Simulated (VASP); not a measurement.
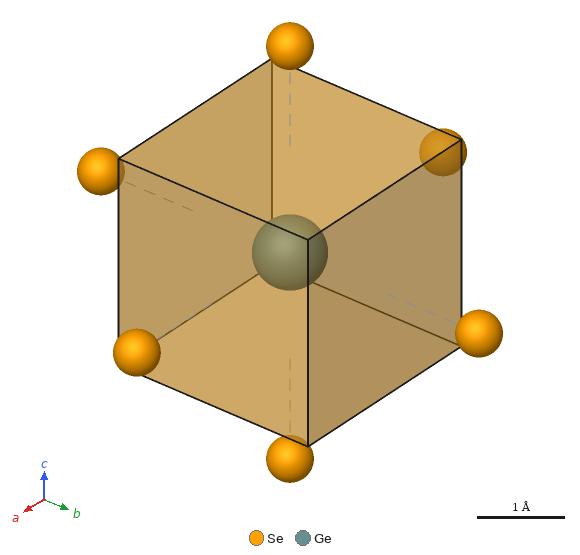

Voronoi–Dirichlet polyhedron, computed geometrically; every face belongs to one neighbour and no atomic radii are used. Central atom: Ge (4a) in GeSe; faces take the colour of the neighbour behind them. Origin: a cell listed in the Materials Project, as set up for an electronic-structure calculation.

GeSe, space group Fm-3m (No. 225), a = 5.617 Å, b = 5.617 Å, c = 5.617 Å, α = 90.00°, β = 90.00°, γ = 90.00°

| site | Wyckoff | x | y | z |
| --- | --- | --- | --- | --- |
| Se | 4b | 0.5000 | 0.0000 | 0.0000 |
| Ge | 4a | 0.0000 | 0.0000 | 0.0000 |

**What is the volume of this Voronoi cell?**

22.2 Å³, equal to the mean volume per atom.

**Which neighbours share a face with the central atom?**

6 Se (100 % of the solid angle).

Cost: the PBE single point behind this (2 atoms in its input) took 17 s (wall time) on one MPI rank of Intel Xeon Platinum 8488C (Sapphire Rapids). Command: `mpirun -np 1 vasp_std > vasp.out`. The host was shared, so the time is rough.
